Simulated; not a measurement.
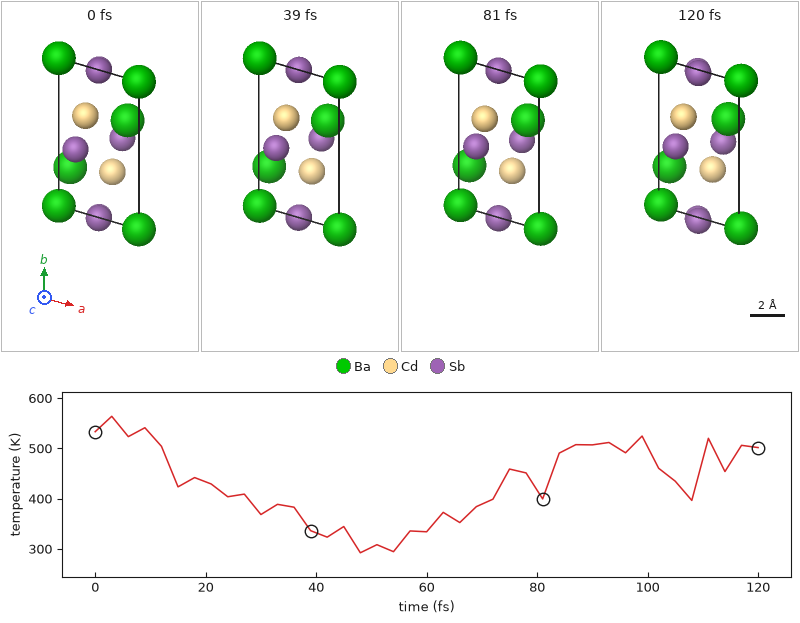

First-principles dynamics of a 9-atom cell of Ba₃Cd₂Sb₄ (set up in C2/m), 120 fs long. Frames and the history of the run. The picture is a spheres-only view of the simulation cell, seen along the c axis.

These are results of an electronic-structure code, DFT, PAW plane waves, PBE, not measurements. Run with plane-wave cutoff 420 eV; k-point mesh 3 × 2 × 2; Gaussian smearing 0.1 eV; Langevin thermostat (NVT); set temperature 600 K; time step 3 fs.

> What happens in this trajectory?

Over the second half the temperature averages 450 K (spread ±58 K). The potential energy still changes at the end, so equilibrium isn't shown. The potential energy in the second half lies on average 47.5 meV per atom above the first frame. Root-mean-square distances from the starting positions over the second half, with the common drift of all atoms taken out: Cd 0.23 Å, Sb 0.19 Å, Ba 0.11 Å. The run lasts only 120 fs, too short to tell vibration from diffusion.

The run took roughly 10 core-minutes on a shared host.
